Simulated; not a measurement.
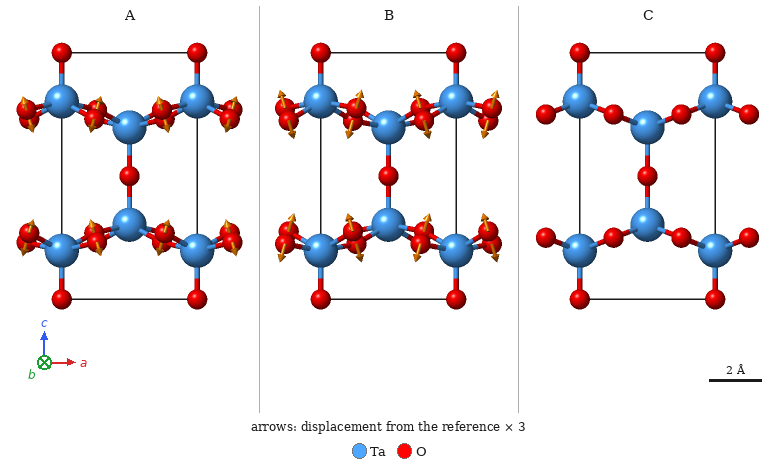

Solid Ta₂O₅ (I4/mmm): a normal mode at the zone centre is frozen in with the cell fixed, the amplitude being the largest displacement of an atom. A ball-and-stick model of the conventional cell (2 times the calculation's cell), seen along the b axis. Orange arrows: displacements from the reference. Lengths and directions refer to the drawn axes.

Level of theory: DFT r2SCAN, scalar-relativistic, plane waves, PAW. (plane-wave cutoff 500 eV; k-point mesh 8 × 8 × 8; occupations gaussian; smearing width 0.05 eV; no spin polarisation). Energies (free energies at the smearing named) are counted from the relaxed crystal.

Order these geometries by energy, lowest first.

Lowest first: B (the amplitude −0.26 Å, −183.2 meV/cell), A (the amplitude 0.195 Å, −123.5 meV/cell), C (the amplitude 0.00 Å, 0.0 meV/cell). Over the whole scan: the harmonic wavenumber of the mode is 186i cm⁻¹, so the reference is unstable against it. The lowest computed point lies at the amplitude −0.26 Å and 0.26 Å (by symmetry) (−183.2 meV/cell). A local maximum lies at 0.00 Å (0.0 meV/cell). The energy is still falling at the end of the range, so the minimum along this coordinate lies there or beyond. At the ends of the scan the energy is −183.2 meV/cell (−0.26 Å) and −183.2 meV/cell (0.26 Å). The reference isn't the lowest point: the distortion gains at least 183.2 meV/cell. The distortion takes the space group from I4/mmm to I-42m.

Cost: 9 of the runs behind this (r2SCAN single point; inputs of 7 atoms) took 6.9 to 65 s of wall time each (median 7.8 s), on 2 threads of AMD EPYC (Zen 3) or AMD EPYC 9R45 (Zen 5). Launch command: `dft run input.yaml --threads 2 --pin off --max-ram 5120MiB --backend cpu --events-out ev --progress --plain --runs-dir out`. The hosts were shared with other jobs. The program was a development build.
